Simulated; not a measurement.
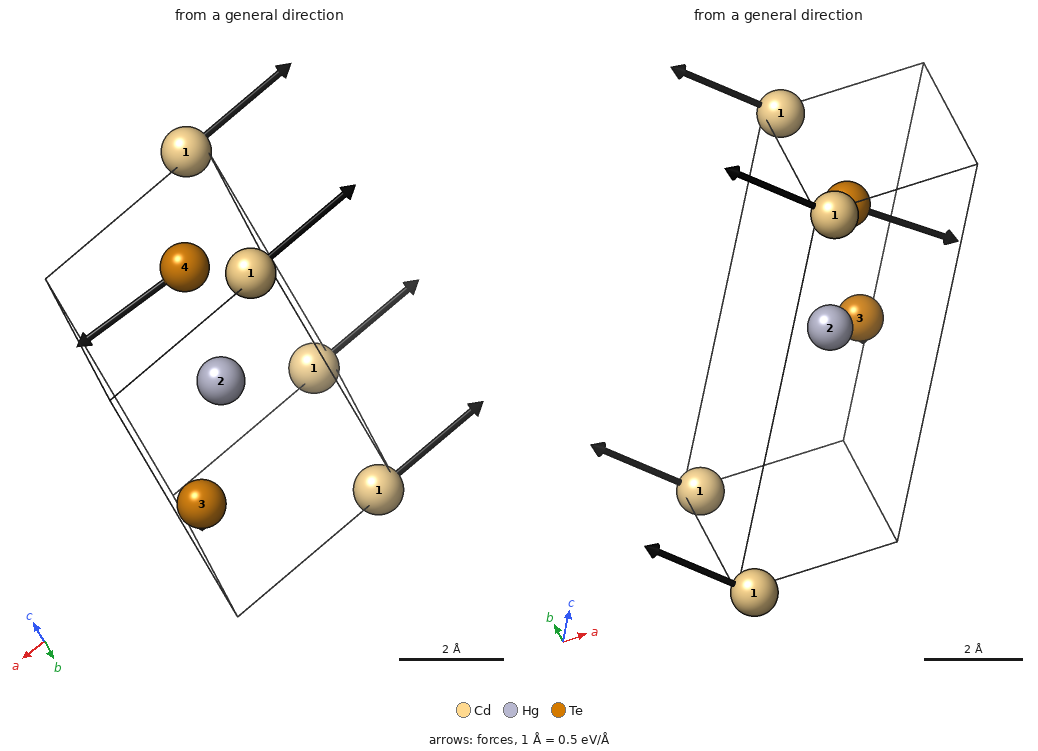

The figure gives a spheres-only picture of the atoms, viewed from two general directions. The frame is the cell (the run's own, in a reduced setting); atoms at its boundary are shown with their periodic copies. The arrows are the computed forces on the atoms.

System: CdHgTe₂. All computed values are from DFT PBEsol, scalar-relativistic, plane waves, PAW. Settings: a basis cut at 420 eV, k-points about 0.13 Å⁻¹ apart, Gaussian smearing of 0.15 eV, no spin polarisation.

**Do the forces show a relaxed structure?**

No. The atoms still feel forces of up to about 1.1 eV/Å, far above a usual threshold of 0.01 to 0.03 eV/Å.

The initial geometry was a structure listed in the Materials Project. The cell was then strained or its atoms displaced on purpose. A calculation with the program used it as input.

The PBEsol single point behind this (4 atoms in its input) needed 64 s (wall time) on one thread of AMD EPYC 9R45 (Zen 5), with a peak memory of 1.9 GiB. The host was shared, so the time is rough. The program was a development build.
